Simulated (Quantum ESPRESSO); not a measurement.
**A series of single points on V**

System: V (Im-3m, 1 atom in the cell).
Method: Kohn-Sham DFT of a periodic cell, LDA, PseudoDojo 0.4.1 SR LDA standard, spin-polarised (Quantum ESPRESSO 7.5).

The 7 runs differ only in the geometry, by an even scaling of the cell at fixed fractional positions. The structure derives from an entry of the Crystallography Open Database.

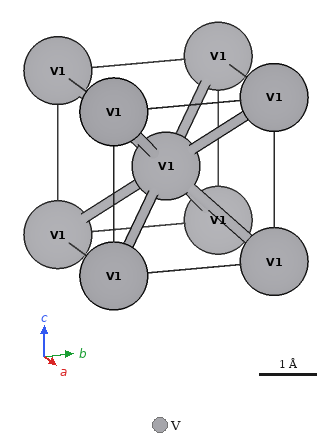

Figure 1. The structure of run 4 (ball-and-stick view of the cell 2 times as large as that of the calculation, set on its symmetry axes, seen slightly off an axis; atoms are numbered from 1 in the order of the input).

**Input of run 4**
```
&CONTROL
  calculation = 'scf'
  prefix = 'pwscf'
  outdir = './tmp'
  pseudo_dir = './pseudo'
  tprnfor = .true.
  tstress = .true.
  disk_io = 'nowf'
/
&SYSTEM
  ibrav = 0
  nat = 1
  ntyp = 1
  ecutwfc = 84
  nbnd = 15
  occupations = 'smearing'
  smearing = 'fd'
  degauss = 0.00367493
  nspin = 2
  starting_magnetization(1) = 0.1538
/
&ELECTRONS
  conv_thr = 2d-10
  electron_maxstep = 120
  mixing_beta = 0.3
/
ATOMIC_SPECIES
V     50.9415 V.upf
CELL_PARAMETERS angstrom
  -1.5143500000    1.5143500000    1.5143500000
   1.5143500000   -1.5143500000    1.5143500000
   1.5143500000    1.5143500000   -1.5143500000
ATOMIC_POSITIONS crystal
V      0.0000000000    0.0000000000    0.0000000000
K_POINTS automatic
12 12 12 0 0 0
```

Command:
```bash
OMP_NUM_THREADS=1 pw.x -in pw.in > pw.out
```

Run 2 differs from it as follows:
```diff
-  -1.5143500000    1.5143500000    1.5143500000
-   1.5143500000   -1.5143500000    1.5143500000
-   1.5143500000    1.5143500000   -1.5143500000
+  -1.4938833019    1.4938833019    1.4938833019
+   1.4938833019   -1.4938833019    1.4938833019
+   1.4938833019    1.4938833019   -1.4938833019
```

**Results, with one run withheld**

```csv
run,volume per atom (Å³),"free energy per atom, from the lowest run given (meV)",pressure (GPa)
1,13.058,0.00,−8.09
2,13.336,?,?
3,13.613,39.92,−14.75
4,13.891,67.99,−17.62
5,14.169,100.81,−20.21
6,14.447,137.89,−22.55
7,14.725,178.82,−24.65
```

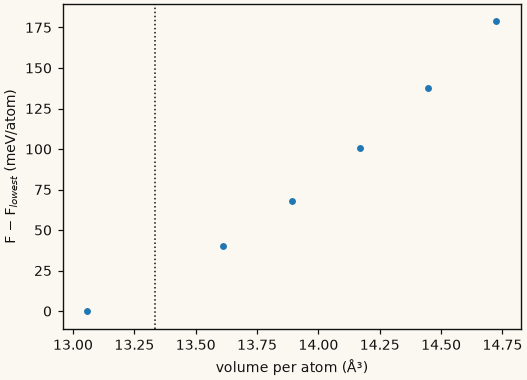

Figure 2. Free energy per atom of the runs given; the dotted line marks run 2.

Fit the runs given and predict run 2.

A cubic polynomial in V^(−2/3) (the Birch–Murnaghan form), fitted to the 6 runs given, misses them by at most 0.01 meV per atom. With x = V^(−2/3) − 0.17243 Å⁻², it reads F = 76.438 − 13892 x + 5.391e+05 x² − 6.1776e+05 x³ (meV per atom). At run 2 it gives 17.12 meV per atom, and the run itself gives 17.07. The slope of the fit gives a pressure −dF/dV of −11.58 GPa there, and the run prints −11.59 GPa. The fit has no minimum inside this range.

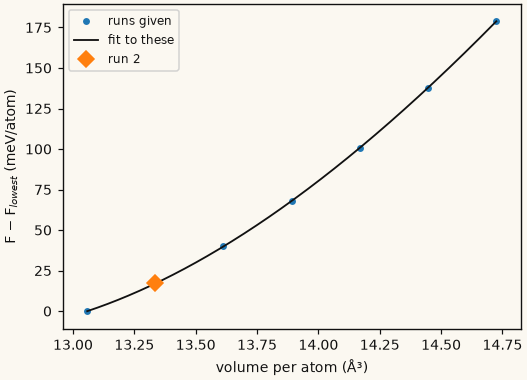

Figure 3. The fit and the withheld run.

**Some lines of the output (run 2)**
```
[...]
     total energy              =    -147.52030230 Ry
     total energy              =    -147.52164346 Ry
     total energy              =    -147.52166207 Ry
     total energy              =    -147.52167667 Ry
     total energy              =    -147.52168641 Ry
     total energy              =    -147.52169755 Ry
     total energy              =    -147.52169377 Ry
     total energy              =    -147.52169935 Ry
     total energy              =    -147.52170051 Ry
     the Fermi energy is    16.5245 ev
!    total energy              =    -147.52170051 Ry
     The total energy is F=E-TS. E is the sum of the following terms:
     Computing stress (Cartesian axis) and pressure
          total   stress  (Ry/bohr**3)                   (kbar)     P=     -115.88
```

Time and hardware: 7 timed runs behind this (LDA single point) took 33 to 54 s of wall time each (median 36 s), on one thread of Intel Xeon Platinum 8488C (Sapphire Rapids). The hosts were shared with other jobs.
